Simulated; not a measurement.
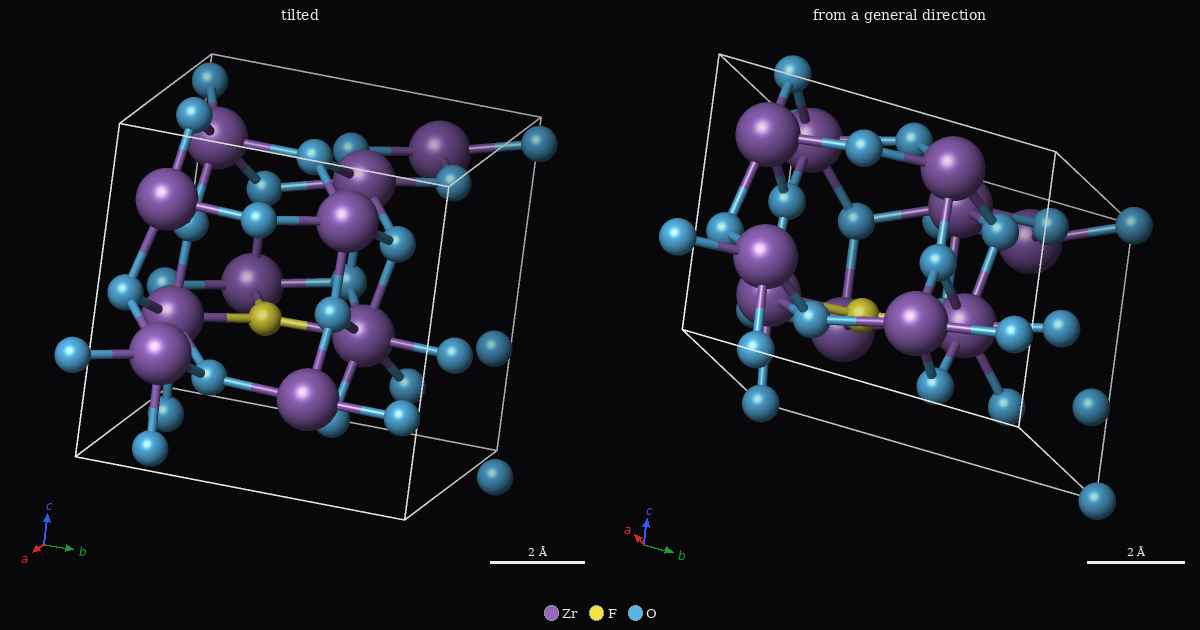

Ball-and-stick representation of a periodic structure, projected slightly off an axis and from a general direction. One supercell is framed, with atoms on its boundary repeated. The host is ZrO₂, in a cell of 24 sites, and the cell carries a charge of +1.

What kind of defect was put in?

Answer. Fluorine on an oxygen site (a substitutional impurity). It is bonded to three Zr at about 2.2 to 2.3 Å. Some metal-metal contacts may not be counted.

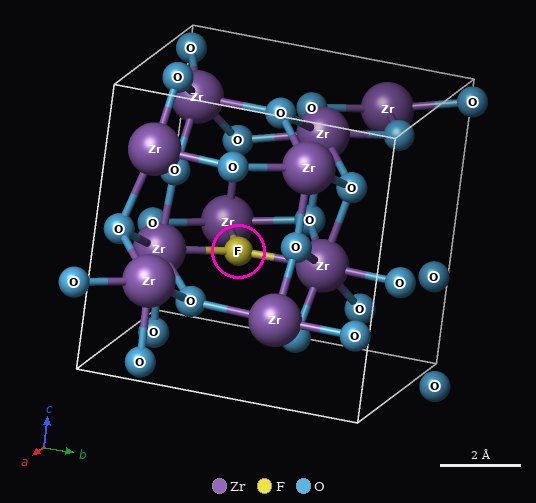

The same cell with a ring at the defect's site.

The atoms were relaxed in the host's cell with the program, DFT PBE, scalar-relativistic, plane waves, PAW.

Run time: the PBE relaxation behind this (24 atoms in its input) needed 24 s (wall time) on 8 threads of Arm Neoverse V1, with a peak memory of 0.97 GiB. The machine was shared, so the time is rough. The program was a development build.
